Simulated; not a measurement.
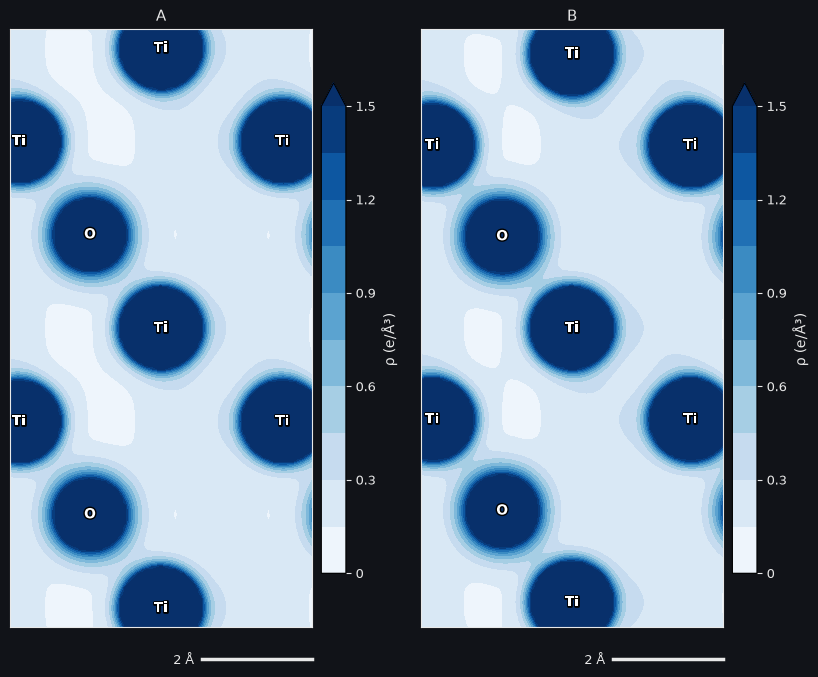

Ti$_{2}$O. The valence charge density (pseudo) of two cells that differ in size, on the (110) plane of each (indices in the axes of the calculation cell), at one length scale and on one colour scale; one has 11.4 and the other 12.1 Å³ an atom.

Space group P-3m1; computed without spin polarisation.

All numbers below come from DFT r2SCAN, scalar-relativistic, plane waves, PAW.

**Which panel shows the smaller cell, and what does the compression change?**

Panel B is the smaller cell, by 6 % in volume. From the larger cell to the smaller, the shortest Ti–Ti contact goes from 2.80 to 2.74 Å, and the density at its midpoint from 0.23 to 0.25 e/Å³; Ti–O goes from 2.14 to 2.10 Å, and the density at its midpoint from 0.42 to 0.46 e/Å³; the pressure goes from 0.0 to 14 GPa.

Of two timed runs behind this (inputs of 3 atoms), the shorter needed 1.8 min of wall time and the longer 2.9 min, on one thread of Intel Xeon 6975P-C (Granite Rapids) or Intel Xeon Platinum 8259CL (Skylake/Cascade Lake). The hosts were shared, and the program was a development build.
